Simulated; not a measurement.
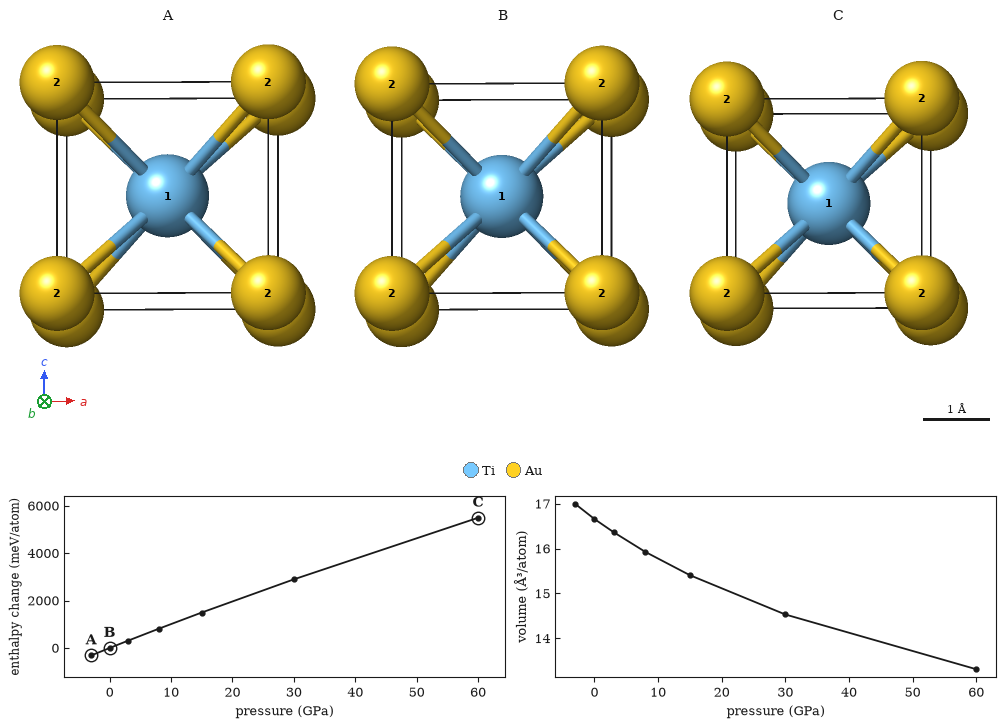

Members of a series of calculations on a crystal of TiAu (set up in Pm-3m), marked on the first curve. Style: ball-and-stick. Shown: the cell of the calculation, from a free direction.

Method: DFT PBEsol, scalar-relativistic, plane waves, PAW. Set-up: plane-wave cutoff 420 eV; k-point mesh 14 × 14 × 14; occupations gaussian; smearing width 0.1 eV; no spin polarisation.

How does the crystal respond to pressure?

Answer. The structure is relaxed at several pressures. A (pressure −3.0 GPa): enthalpy change −315 meV/atom, volume 16.99 Å³ per atom. B (pressure 0.0 GPa): enthalpy change 0.0 meV/atom, volume 16.66 Å³ per atom. C (pressure 60.0 GPa): enthalpy change 5494 meV/atom, volume 13.31 Å³ per atom. The rest compares A with C. Cell: a = b = c 3.239 → 2.986 Å (−7.8 %). Volume −21.7 %. Near-neighbour distances before and after: Au–Ti 2.805 → 2.586 Å.

Timing: 7 of the runs behind this (inputs of 2 atoms) took 19 to 21 s of wall time each (median 21 s), on one thread of Arm Neoverse V2 (where recorded). Of these: PBEsol cell relaxation, 21 s. Some hosts were shared with other jobs. The program was a development build.
